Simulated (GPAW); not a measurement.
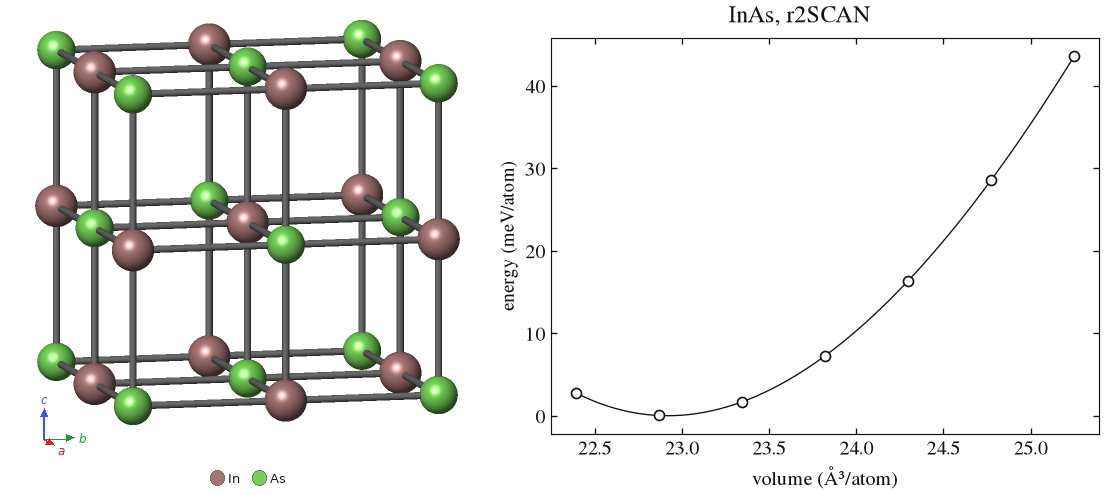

Plotted: energy against volume for InAs, space group Fm-3m (No. 225). The conventional cell is drawn beside the plot.

Starting cell:
```yaml
crystal:
  lattice:
    - [0.00000, 2.87730, 2.87730]
    - [2.87730, 0.00000, 2.87730]
    - [2.87730, 2.87730, 0.00000]
  atoms:
    - { symbol: In, position: [0.50000, 0.50000, 0.50000] }
    - { symbol: As, position: [0.00000, 0.00000, 0.00000] }
```

Method: PAW DFT in plane waves, on a grid or in atomic orbitals, no spin polarisation; energies at scaled volumes of the given cell, shape and fractions fixed, counted from the fit's minimum, third-order Birch-Murnaghan fit (GPAW 26.7.0). Level: r2SCAN.

| setting | value |
| --- | --- |
| k mesh | 8×8×8 |
| occupations | Fermi–Dirac |
| smearing width | 0.05 eV |
| potentials | GPAW PAW data sets (gpaw data 1.2.1) |
| wave cutoff | 600 eV |
| program settings | basis pw |

From this curve and the settings, what does the calculation give for the pressure at the same points?

The pressure falls from 1.68 GPa at volume 22.39 Å³/atom to −5.52 GPa at 25.25 Å³/atom, and changes sign near 22.90 Å³/atom.

```json
{"volume (Å³/atom)": "22.39", "pressure (GPa)": "1.68"}
{"volume (Å³/atom)": "22.87", "pressure (GPa)": "0.10"}
{"volume (Å³/atom)": "23.34", "pressure (GPa)": "-1.28"}
{"volume (Å³/atom)": "23.82", "pressure (GPa)": "-2.54"}
{"volume (Å³/atom)": "24.30", "pressure (GPa)": "-3.66"}
{"volume (Å³/atom)": "24.77", "pressure (GPa)": "-4.64"}
{"volume (Å³/atom)": "25.25", "pressure (GPa)": "-5.52"}
```

Limits of the calculation: the fit and the printed pressures may not fully agree, or the minimum may lie near the end of the range.

Run time: the r2SCAN equation of state behind this (2 atoms in its input) took 8.3 min on one thread of Arm Neoverse V2. The host was shared with other jobs, which can slow a run.
